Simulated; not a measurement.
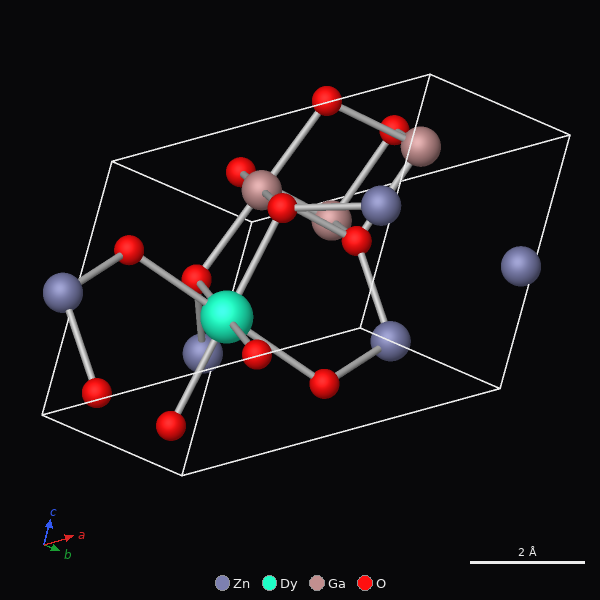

An orthographic ball-and-stick view of the structure, from a general direction. The edges of the supercell are marked. The host is ZnGa2O4, in a cell of 14 sites, and the cell is neutral.

### Which defect is modelled here, and what are its neighbours?

Dysprosium on a gallium site (a substitutional impurity). It is bonded to six O in a distorted octahedral arrangement at about 2.2 Å.

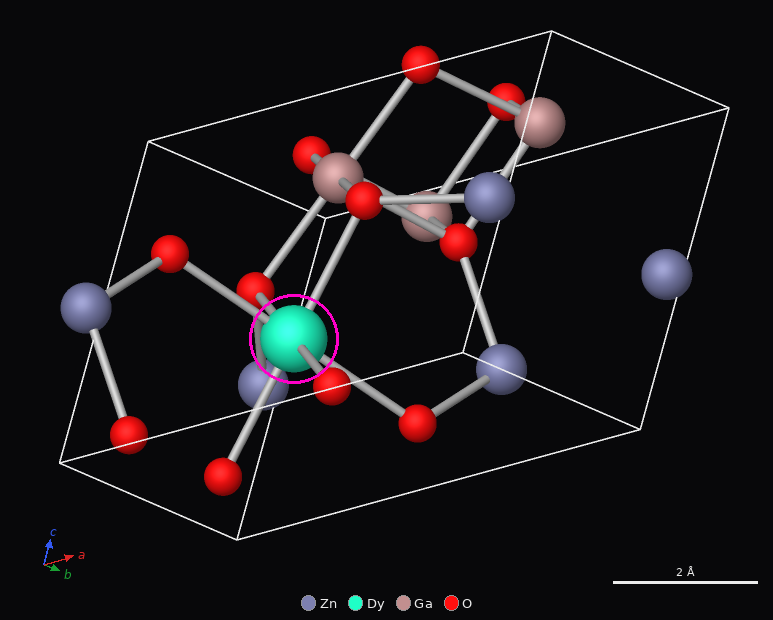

The same cell with a ring at the defect's site.

The atoms were relaxed in the host's cell with DFT PBEsol+U, scalar-relativistic, plane waves, PAW.

A run of the PBEsol+U relaxation behind this (14 atoms in its input) took 8.1 s (wall time) on 8 threads of Arm Neoverse V1, with a peak memory of 0.78 GiB. The machine was shared with other jobs. The program was a development build.
